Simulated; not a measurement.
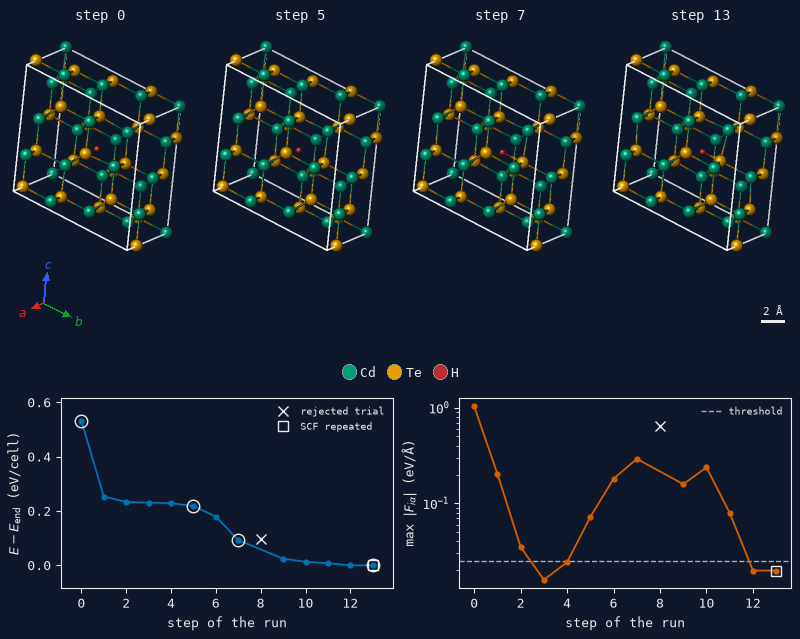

Frames of a relaxation of a defect cell of composition Cd16Te16H, marked on the history of the run. The picture is a ball-and-stick view of the cell of the calculation (origin shifted), seen slightly off an axis.

Case: H interstitial, charge +0, atoms relaxed at the host's cell.

Method: DFT PBE, scalar-relativistic, plane waves, PAW. (plane-wave cutoff 420 eV; k-point mesh 2 × 2 × 2; occupations gaussian; smearing width 0.01 eV; mesh shifted by (0.5, 0.5, 0.5); collinear spin; atoms relaxed in a fixed cell; force threshold 0.025 eV/Å; at most 45 steps)

> Describe the path.

The atom that moves furthest is the H atom (0.57 Å roughly along +b). Largest moves by element: H 0.57 Å, Te 0.50 Å, Cd 0.24 Å. The cell doesn't change. Near-neighbour distances that change, for instance: H–Te 2.857 → 1.788 Å, Cd–Te 2.808 → 3.138 Å, Cd–Te 2.707 → 2.869 Å, Cd–Te 3.008 → 2.869 Å. New near contacts form: H–Te (2.86 → 1.79 Å). Among the angles between lasting bonds that change: Te–Cd–Te 112.0° → 97.7°, Te–Cd–Te 110.4° → 97.7°, Cd–Te–Cd 112.7° → 100.6°. The energy falls by 0.532 eV per cell of the calculation in 11 accepted moves (13 points after the start). The largest force component goes from 1 to 0.02 eV/Å. The line search rejected the trial step at point 8 of the run, counted from 0. 1 step only repeated the SCF at the same geometry. The forces were under the threshold at step 3 (counted from 0), but the run went on from there. From step 0 to 5: the H atom moves most (0.27 Å), energy −0.313 eV per cell of the calculation. From step 5 to 7: the H atom moves most (0.39 Å), energy −0.125 eV per cell of the calculation. From step 7 to 13: a Te atom moves most (0.25 Å), energy −93.0 meV per cell of the calculation.

```
step  E − E(0), meV/atom  largest force component, eV/Å                         note
   0                0.00                         1.0301                             
   1               -8.44                         0.2026                             
   2               -9.05                         0.0348                             
   3               -9.11                         0.0159                             
   4               -9.18                         0.0243                             
   5               -9.50                         0.0722                             
   6              -10.69                         0.1811                             
   7              -13.30                         0.2919                             
   8              -13.18                         0.6450                     rejected
   9              -15.38                         0.1590                             
  10              -15.72                         0.2374                             
  11              -15.88                         0.0795                             
  12              -16.12                         0.0198                             
  13              -16.12                         0.0198  same geometry, SCF repeated
```

Time and hardware: the PBE relaxation behind this (33 atoms in its input) took 16 min of wall time on 4 threads of Intel Xeon 6975P-C (Granite Rapids), with a peak memory of 7.4 GiB. Command: `dft run input.yaml --threads 4 --pin off --max-ram 10240MiB --backend cpu --events-out ev --progress --plain --runs-dir out`. The machine was shared, and the program was a development build.
